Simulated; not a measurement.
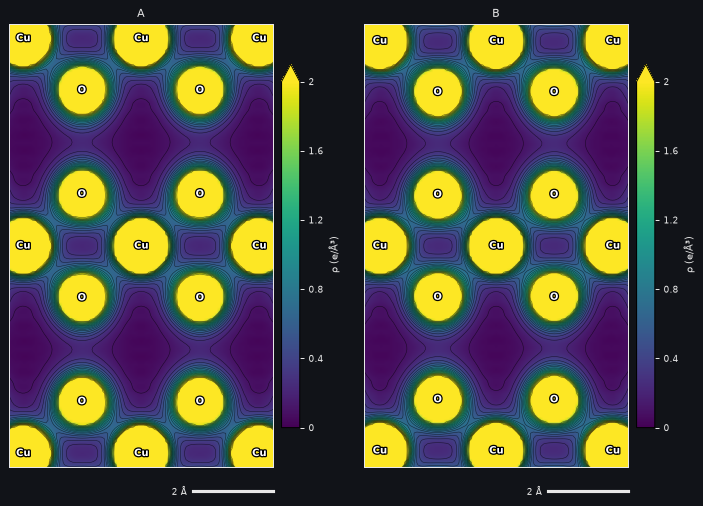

CuO. The valence pseudo-density of two cells that differ in size and shape, on the (010) plane of each (indices in the axes of the calculation cell), at one length scale and on one colour scale: A has 11.1 Å³ an atom and B 10.7.

Space group Cccm; a structure from a database of computed crystals, not necessarily the ambient phase; computed without spin polarisation.

These are results of DFT PBEsol, scalar-relativistic, plane waves, PAW, not measurements.

Core electrons are frozen (PAW), and the valence fields are smoothed inside the atomic spheres.

The larger cell:

```
CELL_PARAMETERS angstrom
1.99097 -2.15355 0.00000
1.99097 2.15355 0.00000
0.00000 0.00000 5.15593
ATOMIC_POSITIONS crystal
Cu 0.00000 0.50000 0.00000
Cu 0.50000 0.00000 0.50000
O 0.50000 0.50000 0.25000
O 0.50000 0.50000 0.75000
```

The smaller cell: a = 2.894 Å, b = 2.894 Å, c = 5.092 Å, α = 90.00°, β = 90.00°, γ = 90.22°.

**What changes from the larger cell to the smaller?**

From the larger cell to the smaller, Cu–O goes from 1.95 to 1.93 Å, and the density at its midpoint from 0.65 to 0.69 e/Å³; the pressure goes from −6 to 0.0 GPa.

Time and hardware: of two timed runs behind this (PBEsol single point; inputs of 4 atoms), the shorter took 46 s of wall time and the longer 90 s, on one thread of AMD EPYC (Zen 3) or Intel Xeon Platinum 8488C (Sapphire Rapids). The hosts were shared with other jobs. The program was a development build.
